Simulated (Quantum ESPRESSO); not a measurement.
**Energy of CoO along an even scaling of the cell**

System: CoO (I4/mmm, 2 atoms in the cell).
Method: Kohn-Sham DFT of a periodic cell, PBE, SSSP 1.3 efficiency PBE, spin-polarised (Quantum ESPRESSO 7.5).

The 7 runs differ only in the geometry, by an even scaling of the cell at fixed fractional positions. The structure derives from an entry of the Crystallography Open Database.

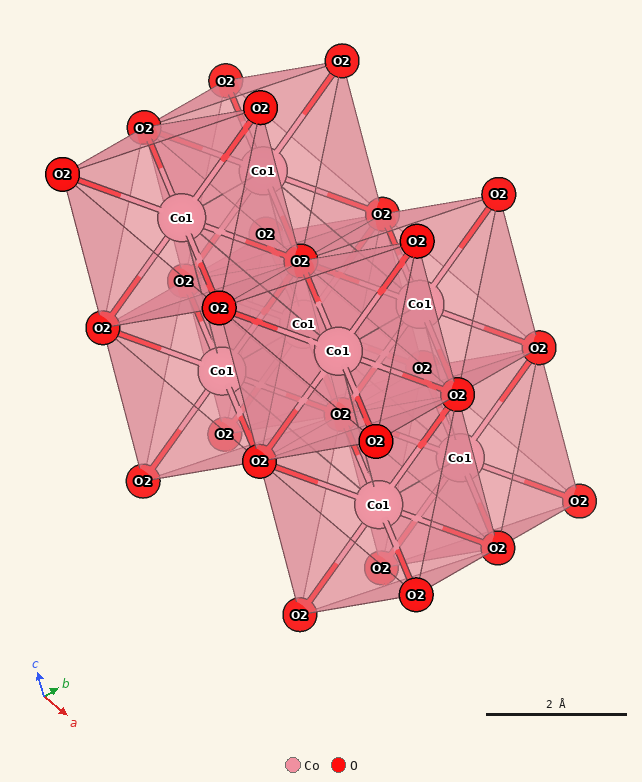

Figure 1. The structure of run 4 (polyhedral view of the cell of the calculation, seen slightly off an axis; polyhedra are completed across the faces of the cell; atoms are numbered from 1 in the order of the input). An atom can appear more than once, as a periodic image.

## Input of run 4
```
&CONTROL
  calculation = 'scf'
  prefix = 'pwscf'
  outdir = './tmp'
  pseudo_dir = './pseudo'
  tstress = .true.
  disk_io = 'nowf'
/
&SYSTEM
  ibrav = 0
  nat = 2
  ntyp = 2
  ecutwfc = 55
  ecutrho = 440
  nbnd = 21
  occupations = 'smearing'
  smearing = 'fd'
  degauss = 0.00367493
  nspin = 2
  starting_magnetization(1) = 0.1176
  starting_magnetization(2) = 0
/
&ELECTRONS
  conv_thr = 4d-10
  electron_maxstep = 120
  mixing_beta = 0.3
/
ATOMIC_SPECIES
Co    58.9332 Co_pbe_v1.2.uspp.F.UPF
O     15.9990 O.pbe-n-kjpaw_psl.0.1.UPF
CELL_PARAMETERS angstrom
  -1.5080000000    1.5080000000    2.1072475377
   1.5080000000   -1.5080000000    2.1072475377
   1.5080000000    1.5080000000   -2.1072475377
ATOMIC_POSITIONS crystal
Co     0.0000000000    0.0000000000    0.0000000000
O      0.5000000000    0.5000000000    0.0000000000
K_POINTS automatic
12 12 12 0 0 0
```

Command:
```bash
OMP_NUM_THREADS=1 mpirun -n 2 pw.x -nk 2 -in pw.in > pw.out
```

Run 6 differs from it as follows:
```diff
-  -1.5080000000    1.5080000000    2.1072475377
-   1.5080000000   -1.5080000000    2.1072475377
-   1.5080000000    1.5080000000   -2.1072475377
+  -1.5278443810    1.5278443810    2.1349776590
+   1.5278443810   -1.5278443810    2.1349776590
+   1.5278443810    1.5278443810   -2.1349776590
```

## Results, with one run withheld

| run | volume per atom (Å³) | free energy per atom, from the lowest run given (meV) | pressure (GPa) |
| --- | --- | --- | --- |
| 1 | 9.009 | 22.48 | 12.23 |
| 2 | 9.201 | 10.06 | 7.96 |
| 3 | 9.392 | 2.65 | 3.86 |
| 4 | 9.584 | 0.00 | 0.04 |
| 5 | 9.776 | 1.75 | −3.48 |
| 6 | 9.967 | ? | ? |
| 7 | 10.159 | 16.94 | −9.57 |

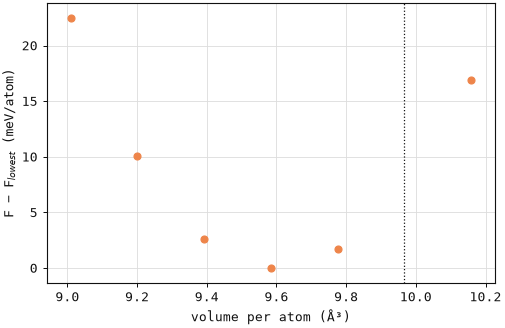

Figure 2. Free energy per atom of the runs given; the dotted line marks run 6.

Fit the runs given and predict run 6.

A cubic polynomial in V^(−2/3) (the Birch–Murnaghan form), fitted to the 6 runs given, misses them by at most 0.04 meV per atom. With x = V^(−2/3) − 0.22282 Å⁻², it reads F = 0.53293 + 729.74 x + 2.4654e+05 x² − 6.4224e+05 x³ (meV per atom). At run 6 it gives 7.45 meV per atom, and the run itself gives 7.51. The slope of the fit gives a pressure −dF/dV of −6.40 GPa there, and the run prints −6.71 GPa. The two needn't agree exactly: the fit is approximate, and the printed stress carries an error of its own. The fit has its minimum at 9.603 Å³ per atom, where V d²F/dV² gives 181 GPa. Cell shape and fractional positions are held, so this is the stiffness under even scaling; the relaxed bulk modulus wasn't computed.

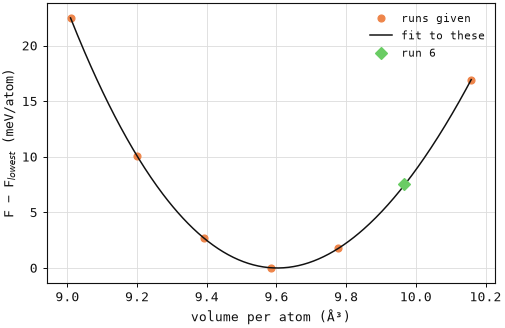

Figure 3. The fit and the withheld run.

## Some lines of the output (run 6)
```
[...]
     total energy              =    -340.08553189 Ry
     total energy              =    -340.08597070 Ry
     total energy              =    -340.08603459 Ry
     total energy              =    -340.08603837 Ry
     total energy              =    -340.08604099 Ry
     total energy              =    -340.08604145 Ry
     total energy              =    -340.08604158 Ry
     total energy              =    -340.08604162 Ry
     total energy              =    -340.08604163 Ry
     the Fermi energy is    13.2912 ev
!    total energy              =    -340.08604163 Ry
     The total energy is F=E-TS. E is the sum of the following terms:
     Computing stress (Cartesian axis) and pressure
          total   stress  (Ry/bohr**3)                   (kbar)     P=      -67.09
```

Timing: 7 timed runs behind this (PBE single point; inputs of 2 atoms) took 35 to 40 s of wall time each (median 36 s), on 2 MPI ranks of AMD EPYC 9R45 (Zen 5). The hosts were shared with other jobs.
